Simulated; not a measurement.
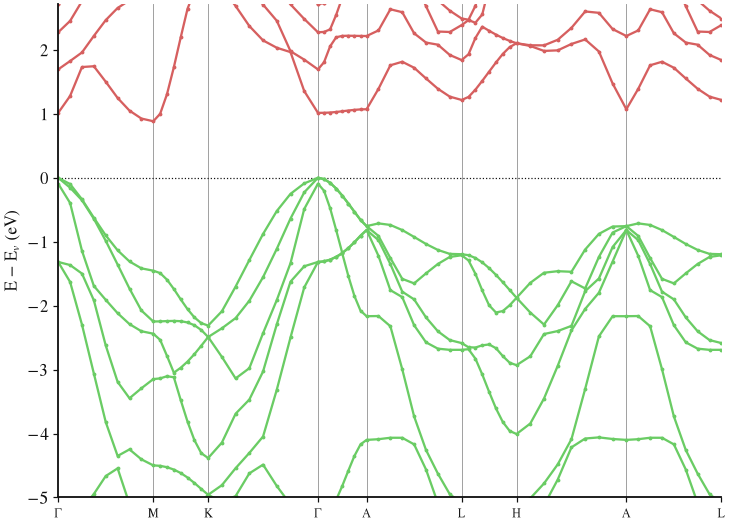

Band structure of CaZn₂P₂, space group P-3m1, 5 atoms in the cell. Level of theory: DFT, PBE, all-electron PAW with datasets made for the crystal, scalar-relativistic, no spin polarisation, 10×10×5 k mesh, 240 eV cutoff. Energies are counted from the top of the valence band. The path runs straight from each named point to the next.

The material is gapped. The gap along this path is 0.88 eV and indirect, from the valence-band top at Γ to the conduction-band bottom at M; the smallest direct gap is 1.02 eV, at Γ. Two bands meet at the valence-band top at Γ: it is doubly degenerate (spin aside). The next level lies only 0.09 eV lower. The direct gaps are 1.02 eV at Γ, 2.34 eV at M and 3.98 eV at H.

Timing: the run behind this (5 atoms in its input) took 19 s on 2 threads (processor not recorded). The program was a development build.
